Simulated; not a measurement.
# ZnCdTe2: what the fields show

```xyz
12
Lattice="4.4713 0.0000 0.0000 -2.2357 3.8723 0.0000 0.0000 0.0000 22.0701" Properties=species:S:1:pos:R:3 pbc="T T T"
Zn    0.0000    2.5815    3.6890
Zn    0.0000    0.0000   11.0457
Zn    2.2357    1.2907   18.4025
Cd    2.2357    1.2907    7.3222
Cd    0.0000    2.5815   14.6791
Cd    0.0000    0.0000   22.0357
Te    2.2357    1.2907    4.4970
Te    0.0000    2.5815   11.8537
Te    0.0000    0.0000   19.2105
Te    0.0000    2.5815    1.0444
Te    0.0000    0.0000    8.4010
Te    2.2357    1.2907   15.7576
```

Space group R3m; a cell that goes back to a database of computed crystals (as listed there, or changed since), not necessarily the ambient phase; started from the database structure prototype, which need not be the ambient phase.

Method: DFT, PBE, plane waves, PAW.

The density is the valence pseudo-density of a PAW calculation; it isn't the true density close to the nuclei.

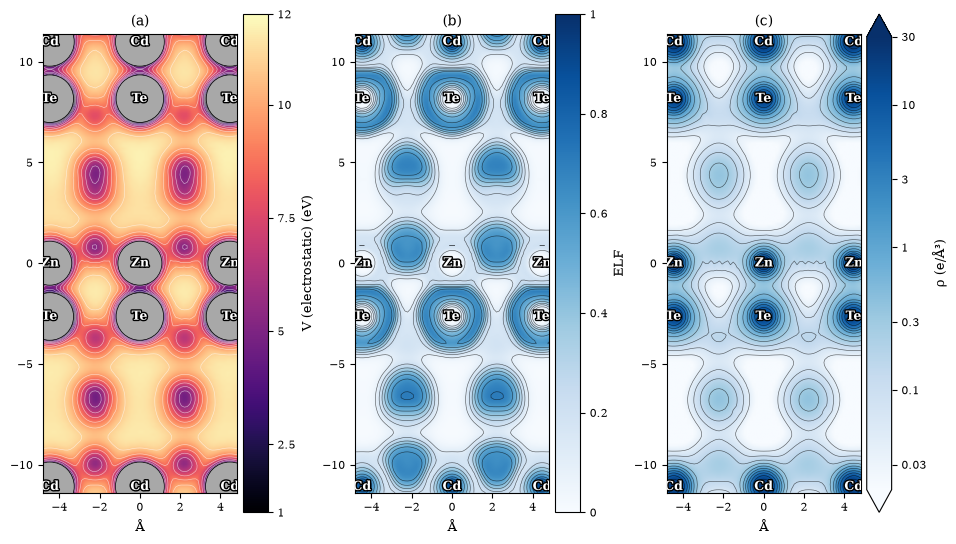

Figure 1. (a) electrostatic potential (local pseudopotential plus Hartree) felt by an electron; (b) ELF; (c) valence charge density (pseudo) on the (100) plane of the conventional cell. Grey discs cover the atomic cores in the potential map.

> Describe what can be read from this map.

- Atoms in the plane: Zn, Cd and Te.
- Zn–Te (2.64 Å): the density is about 0.41 e/Å³ at the midpoint; the ELF is about 0.65 at the midpoint.
- Cd–Te (2.83 Å): the density is about 0.34 e/Å³ at the midpoint; the ELF peaks at about 0.70 in the valence shell of Te, 1.2 Å from its nucleus, and is about 0.50 at the midpoint.
- Between the atoms the lowest density in this plane is 0.007 e/Å³.
- The features right at Cd lie inside the PAW spheres, where the map follows smoothed inner orbitals and isn't to be read closely.
- Outside the cores the potential energy rises away from the atoms and is highest about 2.6 Å from the nearest atoms; its zero is arbitrary.

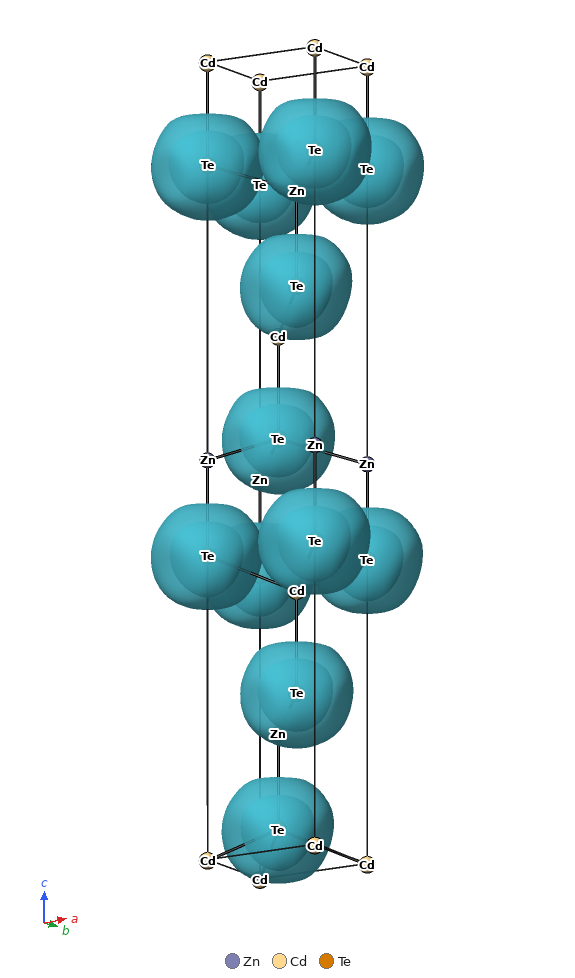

Figure 2. Isosurface of the ELF at 0.55 (cyan), seen at an oblique angle. Core shells and regions of very low density are left out. Sticks mark near contacts.

> Where are the electrons localised?

The ELF exceeds this value in six regions wrapped around Te (the valence shell of each), counted in one cell of 12 atoms. Regions shared between cells count once. Profiles from the grid: Cd–Te (2.80 Å): the ELF is about 0.50 at the midpoint.

> Metal or insulator at this level of theory?

It is gapped, with a Kohn–Sham gap of 0.71 eV at the computed k-points (the band edges may lie off the mesh, which would make the gap smaller).

Cost: the PBE band structure behind this (4 atoms in its input) took 19 s of wall time on 2 threads of Arm Neoverse V1, with a peak memory of 0.53 GiB. Launch command: `dft run input.yaml --threads 2 --pin off --max-ram 2211MiB --backend cpu --events-out ev --progress --plain --runs-dir out`. The host was shared, and the program was a development build.
